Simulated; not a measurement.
## Zr₂Se: single-point calculation (part 1 of 2)

The run: single-point calculation of Zr₂Se (36 atoms in the cell). Method and program: DFT, PBE, plane waves, PAW, no spin polarisation.

The structure derives from a Materials Project entry. Figures and captions count atoms from 1; the log counts them from 0 in places.

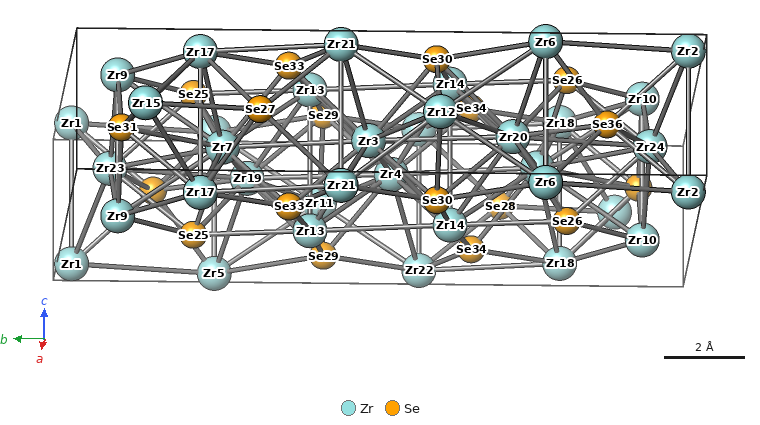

*The structure as given in the input (ball-and-stick view of the cell of the calculation, seen at an oblique angle; atoms are numbered from 1 in the order of the input).*

Summary:

```csv
quantity,value
outcome,converged
space group (tolerance 0.01 Å),Pnnm (58)
electrons treated,480
free energy,−166075.0984 eV
Fermi energy,15.096 eV
gap on the k-point mesh,none (metallic)
pressure,0.01 GPa
largest force (length of the vector),0.029 eV/Å
hardware,"8 threads of Arm Neoverse V1, 24 GiB of memory available, shared host"
wall time,52 s (CPU time 6.7 min)
peak memory,8.6 GiB
```

Notes:

Settings chosen away from the usual ones: kpoints.mp_grid.grid set to [3, 3, 7] (from [4, 4, 10]). These settings are looser than, or depart from, a standard set-up, so the numbers are not reference values for this system.

The input:
```yaml
crystal:
  lattice:
    - [12.6986820119, 0.0, 0.0]
    - [0.0, 15.8610296917, 0.0]
    - [0.0, 0.0, 3.6329162987]
  atoms:
    - { symbol: Zr, position: [0.8501959111, 0.9763882046, 0.0] }
    - { symbol: Zr, position: [0.1498040889, 0.0236117954, 0.0] }
    - { symbol: Zr, position: [0.3501959111, 0.5236117954, 0.5] }
    - { symbol: Zr, position: [0.6498040889, 0.4763882046, 0.5] }
    - { symbol: Zr, position: [0.9225800434, 0.7471796711, 0.0] }
    - { symbol: Zr, position: [0.0774199566, 0.2528203289, 0.0] }
    - { symbol: Zr, position: [0.4225800434, 0.7528203289, 0.5] }
    - { symbol: Zr, position: [0.5774199566, 0.2471796711, 0.5] }
    - { symbol: Zr, position: [0.4162819691, 0.919506582, 0.0] }
    - { symbol: Zr, position: [0.5837180309, 0.080493418, 0.0] }
    - { symbol: Zr, position: [0.9162819691, 0.580493418, 0.5] }
    - { symbol: Zr, position: [0.0837180309, 0.419506582, 0.5] }
    - { symbol: Zr, position: [0.532166008, 0.6100469681, 0.0] }
    - { symbol: Zr, position: [0.467833992, 0.3899530319, 0.0] }
    - { symbol: Zr, position: [0.032166008, 0.8899530319, 0.5] }
    - { symbol: Zr, position: [0.967833992, 0.1100469681, 0.5] }
    - { symbol: Zr, position: [0.1990973859, 0.7965217989, 0.0] }
    - { symbol: Zr, position: [0.8009026141, 0.2034782011, 0.0] }
    - { symbol: Zr, position: [0.6990973859, 0.7034782011, 0.5] }
    - { symbol: Zr, position: [0.3009026141, 0.2965217989, 0.5] }
    - { symbol: Zr, position: [0.1226235395, 0.5758841675, 0.0] }
    - { symbol: Zr, position: [0.8773764605, 0.4241158325, 0.0] }
    - { symbol: Zr, position: [0.6226235395, 0.9241158325, 0.5] }
    - { symbol: Zr, position: [0.3773764605, 0.0758841675, 0.5] }
    - { symbol: Se, position: [0.5787985023, 0.7933856544, 0.0] }
    - { symbol: Se, position: [0.4212014977, 0.2066143456, 0.0] }
    - { symbol: Se, position: [0.0787985023, 0.7066143456, 0.5] }
    - { symbol: Se, position: [0.9212014977, 0.2933856544, 0.5] }
    - { symbol: Se, position: [0.7540454858, 0.5804048813, 0.0] }
    - { symbol: Se, position: [0.2459545142, 0.4195951187, 0.0] }
    - { symbol: Se, position: [0.2540454858, 0.9195951187, 0.5] }
    - { symbol: Se, position: [0.7459545142, 0.0804048813, 0.5] }
    - { symbol: Se, position: [0.3168701799, 0.6515877834, 0.0] }
    - { symbol: Se, position: [0.6831298201, 0.3484122166, 0.0] }
    - { symbol: Se, position: [0.8168701799, 0.8484122166, 0.5] }
    - { symbol: Se, position: [0.1831298201, 0.1515877834, 0.5] }
basis:
  ecutwfc: 420
kpoints:
  mp_grid: { grid: [3, 3, 7] }
hamiltonian:
  xc: pbe
scf:
  occupations: { method: gaussian, width: 0.1 }
output:
  forces: true
  eigenvalues: true
  stress: true
```

Run as:
```bash
dft run input.yaml --threads 8 --pin off --max-ram 20480MiB --backend cpu --events-out ev --progress --plain --runs-dir out
```

What the program printed:
```
Engine: dft, aarch64-unknown-linux-gnu
Pseudopotentials: kind: paw
Pseudopotential: Zr, paw, valence charge 12, recommended cutoff 420 eV (normal), Zr.paw
Pseudopotential: Se, paw, valence charge 16, recommended cutoff 420 eV (normal), Se.paw
Functional definition: PBE
  parameter kappa = 0.804
  parameter beta = 0.06672455060314922
  exchange = pbe_x(kappa = kappa, mu = beta*pi^2/3)
  correlation = pbe_c(beta = beta)
Crystal: 36 atoms, lattice volume = 731.721 Å³
Basis set: ecut = 420 eV, 14227 PW (Γ), exchange–correlation on 180×216×50 points (8 copies of the dense FFT grid, shifted against one another)
Bands: 288, of which v1, the nominal top of the filled ones, is band 240 counted from 1 (239 counted from 0)
Symmetry: 8 space group operations
Space group: Pnnm (ITA 58), of the structure as read, at distance tolerance 9.0e-5 Å
k-points: 16 of 63
Non-local potential: Zr, projectors of the file, l = 0: 3, l = 1: 2, l = 2: 2, l = 3: 2
Non-local potential: Se, projectors of the file, l = 0: 2, l = 1: 2, l = 2: 3, l = 3: 1
PAW form: soft (Blöchl's): semilocal exchange-correlation on the pseudo side does not see the compensation charge
PAW one-centre angular grid: Zr, 590 points (default); XC on 64 Gauss nodes
PAW one-centre angular grid: Se, 590 points (default); XC on 64 Gauss nodes
Initial density: superposition of atomic densities (neutral atoms: chi_scale 0, normalization atom), corrected by the library's trained network
Initial wavefunctions: pseudopotential atomic-orbital guess
Functional: x = pbe(κ = 0.804, μ = 0.2195149727645171), c = pbe(β = 0.06672455060314922)
SCF iter   1: F=—  HF=-166075.160489 eV  |F-HF|=—  |Δ(HF+E_count)|=         —  Δρ=4.99e-3  dr2=7.91e-1  ethr=1.77e-3  ⟨swp⟩=4.7  Hψ=16325  notcnv=0
preconditioner: auto → Kerker (q_TF=auto, 2.543 Å⁻¹)  [metal: Δε(μ)=0.010 eV  Ē_g=6.536 eV  σ=0.100 eV  W_gap=0.05  n_scr=208 (ndim 8)  ℏωp=17.8 eV  f_vac=0.000  D(μ)=24.48/eV (n_scr^D=194)]
SCF iter   2: F=—  HF=-166075.106595 eV  |F-HF|=—  |Δ(HF+E_count)|=   5.39e-2  Δρ=2.40e-3  dr2=9.89e-2  ethr=1.65e-4  ⟨swp⟩=1.0  Hψ=5312  notcnv=0
SCF iter   3: F=—  HF=-166075.100385 eV  |F-HF|=—  |Δ(HF+E_count)|=   6.21e-3  Δρ=9.00e-4  dr2=1.32e-2  ethr=2.06e-5  ⟨swp⟩=2.0  Hψ=4540  notcnv=0
SCF iter   4: F=—  HF=-166075.098955 eV  |F-HF|=—  |Δ(HF+E_count)|=   1.43e-3  Δρ=1.95e-4  dr2=7.21e-4  ethr=2.75e-6  ⟨swp⟩=2.2  Hψ=6769  notcnv=0
SCF iter   5: F=—  HF=-166075.098682 eV  |F-HF|=—  |Δ(HF+E_count)|=   2.73e-4  Δρ=1.06e-4  dr2=1.70e-4  ethr=1.50e-7  ⟨swp⟩=2.0  Hψ=7548  notcnv=0
SCF iter   6: F=—  HF=-166075.098649 eV  |F-HF|=—  |Δ(HF+E_count)|=   3.32e-5  Δρ=3.43e-5  dr2=1.94e-5  ethr=3.55e-8  ⟨swp⟩=2.0  Hψ=7549  notcnv=0
SCF iter   7: F=—  HF=-166075.098402 eV  |F-HF|=—  |Δ(HF+E_count)|=   2.47e-4  Δρ=1.22e-5  dr2=3.24e-6  ethr=4.04e-9  ⟨swp⟩=2.0  Hψ=5227  notcnv=0
SCF iter   8: F=—  HF=-166075.098402 eV  |F-HF|=—  |Δ(HF+E_count)|=   2.28e-7  Δρ=4.25e-6  dr2=3.04e-7  ethr=6.74e-10  ⟨swp⟩=2.0  Hψ=7588  notcnv=0
SCF iter   9: F=-166075.098401 eV  HF=-166075.098402 eV  |F-HF|=2.06e-8  |Δ(HF+E_count)|=   4.83e-8  Δρ=1.52e-6  dr2=3.04e-8  ethr=2.08e-11  ⟨swp⟩=9.4  Hψ=16793  notcnv=0
SCF 1 converged in 9 iterations: F = -166075.098401 eV  dr2 = 3.04e-8
  greatest PAW one-centre occupation: 1.000 electrons in one spin orbital (limit 2), on the Se atom at site 29 (counted from 0), in its partial waves of l = 2
```

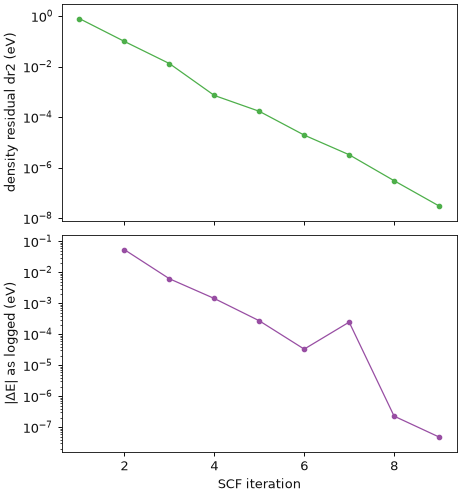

*Convergence of the self-consistent field: density residual dr2 and size of the energy change against the SCF iteration.*

The residual falls at every step.

```
SCF converged after 9 iterations
Free energy (F): -166075.098401 eV
Harris-Foulkes:  -166075.098402 eV  (|F-HF|=2.06e-8)
Internal energy: -166074.973722 eV  (E = F + TS)
E sigma→0 (E₀):  -166075.036062 eV
Entropy (-TS):   -0.124679 eV (-3.463 meV/atom)
Fermi energy:    15.095605 eV
--- Per-component energies (eV) ---
  E_band       = -5671.599005
  E_kinetic    = 9463.885574
  E_local      = -41239.008089  (includes V_loc(G=0)·N_el)
  E_nonlocal   = -5217.036815
  E_hartree    = 18219.773212
  E_xc         = -5157.150702
  E_vxc        = -5799.469891  (∫ρ·V_xc dr)
  E_paw        = -93844.775839  (= ΣΔE_a)
  E_vpaw       = 680.486578  (= ΣTr[D̂ρ^β])
  E_aug_tail   = -0.006571  (compensation charges beyond the density's cutoff)
  E_ewald      = -48300.654492
  E_smearing   = -0.124679  (= −TS)
  E_closure    = -0.000000  (closes the sum)
  Σ components = -166075.098401   (vs F -166075.098401, Δ=0.00e0)
--- Forces (eV/Å), atoms counted from 1 ---
  atom   1  Zr    -0.01927045     0.00433298     0.00000000
  atom   2  Zr     0.01927045    -0.00433298     0.00000000
  atom   3  Zr    -0.01927045    -0.00433298     0.00000000
  atom   4  Zr     0.01927045     0.00433298     0.00000000
  atom   5  Zr     0.00117438     0.00423259     0.00000000
  atom   6  Zr    -0.00117438    -0.00423259     0.00000000
  atom   7  Zr     0.00117438    -0.00423259     0.00000000
  atom   8  Zr    -0.00117438     0.00423259     0.00000000
  atom   9  Zr    -0.00028988    -0.01018190     0.00000000
  atom  10  Zr     0.00028988     0.01018190     0.00000000
  atom  11  Zr    -0.00028988     0.01018190     0.00000000
  atom  12  Zr     0.00028988    -0.01018190     0.00000000
  atom  13  Zr     0.00446221     0.00840922     0.00000000
  atom  14  Zr    -0.00446221    -0.00840922     0.00000000
  atom  15  Zr     0.00446221    -0.00840922     0.00000000
  atom  16  Zr    -0.00446221     0.00840922     0.00000000
  atom  17  Zr    -0.02530787     0.01465193     0.00000000
  atom  18  Zr     0.02530787    -0.01465193     0.00000000
  atom  19  Zr    -0.02530787    -0.01465193     0.00000000
  atom  20  Zr     0.02530787     0.01465193     0.00000000
  atom  21  Zr    -0.00873601     0.00590754     0.00000000
  atom  22  Zr     0.00873601    -0.00590754     0.00000000
  atom  23  Zr    -0.00873601    -0.00590754     0.00000000
  atom  24  Zr     0.00873601     0.00590754     0.00000000
  atom  25  Se     0.00902970    -0.00244931     0.00000000
  atom  26  Se    -0.00902970     0.00244931     0.00000000
  atom  27  Se     0.00902970     0.00244931     0.00000000
  atom  28  Se    -0.00902970    -0.00244931     0.00000000
  atom  29  Se    -0.00479333     0.00525931     0.00000000
  atom  30  Se     0.00479333    -0.00525931     0.00000000
  atom  31  Se    -0.00479333    -0.00525931     0.00000000
  atom  32  Se     0.00479333     0.00525931     0.00000000
  atom  33  Se     0.01054231    -0.00846272     0.00000000
  atom  34  Se    -0.01054231     0.00846272     0.00000000
  atom  35  Se     0.01054231     0.00846272     0.00000000
  atom  36  Se    -0.01054231    -0.00846272     0.00000000
  max |Σ_I F_I| component: 1.39e-17 eV/Å
--- Stress (GPa, compression-positive) ---
        0.094474       0.000000       0.000000
        0.000000       0.011852       0.000000
        0.000000       0.000000      -0.077421
  P = ⅓ Tr σ = 0.0096 GPa (0.096 kbar)
--- Band table (eV; the first three rows and the last of 16) ---
```
